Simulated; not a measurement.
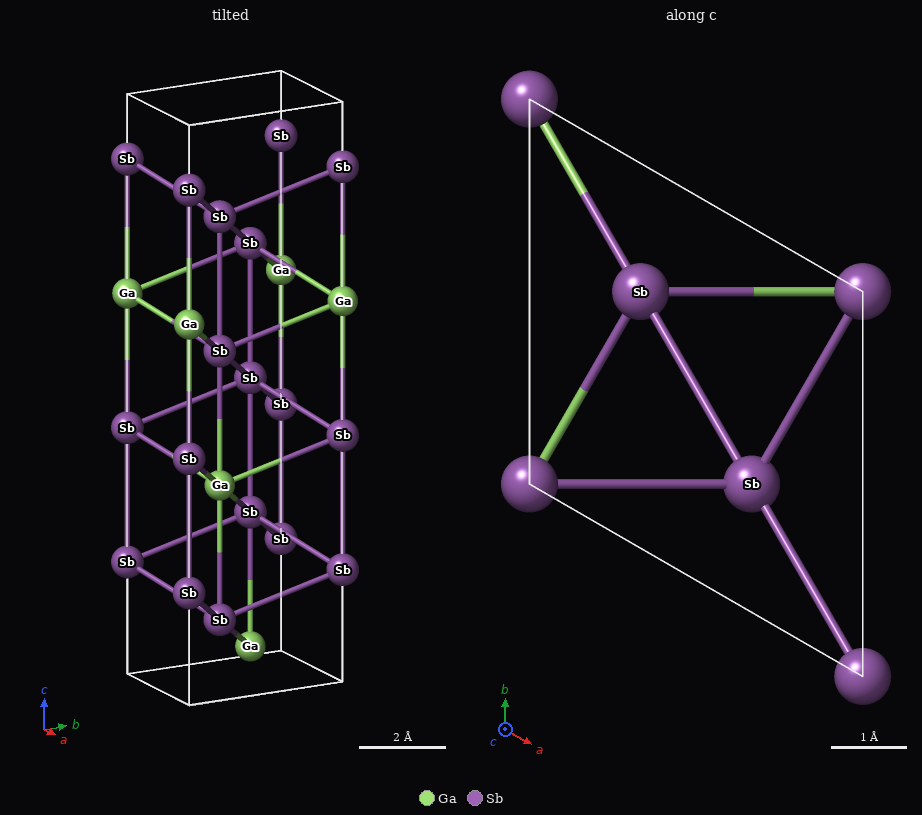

An orthographic ball-and-stick view of the structure, slightly off an axis and along the c axis. One conventional unit cell is outlined, and atoms on its boundary appear in each equivalent place.

In words:

Formula: GaSb₃. The lattice is primitive hexagonal and the space group P3m1 (No. 156). Cell content 3 Ga, 9 Sb; Z = 3. Ga takes three kinds of site: 1a with eight Sb in a cubic arrangement at about 3.2 Å; 1c with eight Sb in a cubic arrangement at about 3.2 Å; 1b with four Sb at about 3.2 Å. Counting atoms within bonding range gives coordination numbers of Sb 4 to 8 (mean 7.1). The contacts within bonding distance build GaSb3 layers parallel to (001).

The model was built from a structure listed in the Materials Project. The crystal was then opened or pressed together across a cut. It was the input of a calculation with the program.

Time and hardware: a run of the PBE+D3(BJ) single point behind this (12 atoms in its input) took 2.2 min on 2 threads of Arm Neoverse V1, with a peak memory of 1.5 GiB. The host was shared, and the program was a development build.
